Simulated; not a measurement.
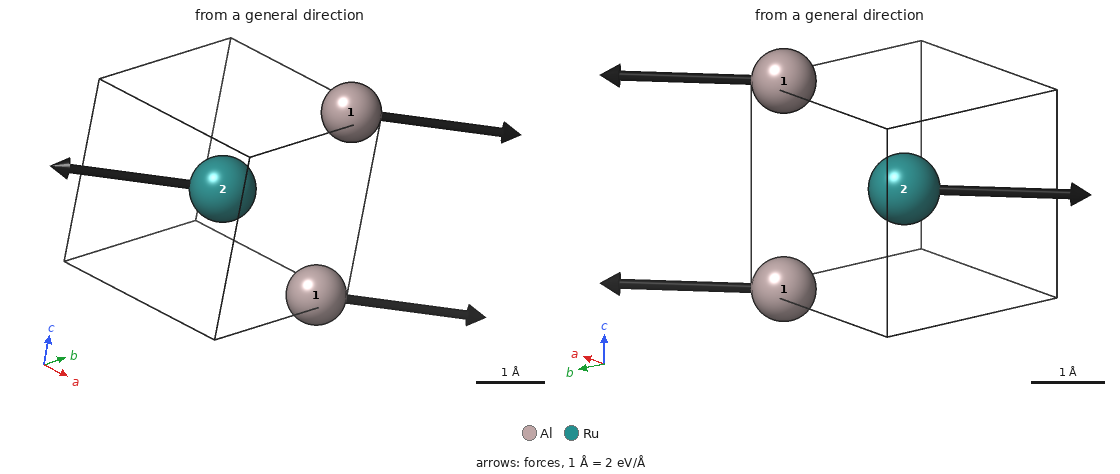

Structure drawing (spheres-only), viewed from two general directions. One simulation cell is framed, with atoms on its boundary repeated. The arrows are the computed forces on the atoms.

System: AlRu. Method used: unnamed code, DFT PBE, scalar-relativistic, plane waves, PAW. It ran with a cutoff energy of 420 eV, a 20×20×20 k-point grid, Gaussian smearing of 0.15 eV, no spin polarisation.

Q: Do the forces show a relaxed structure?

A: No. The atoms still feel forces of up to about 4.3 eV/Å, far above a usual threshold of 0.01 to 0.03 eV/Å.

Q: Name the atom under the greatest force.

A: Al1 and Ru2, about 4.3 eV/Å.

Its origin is a structure as deposited in the Crystallography Open Database. The cell was then strained or its atoms displaced on purpose. It went into a calculation with the program.

The PBE single point behind this (2 atoms in its input) needed 42 s of wall time on 2 threads of Intel Xeon at 2.5 GHz (Skylake/Cascade Lake), with a peak memory of 0.81 GiB. The host was shared, so the time is rough. The program was a development build.
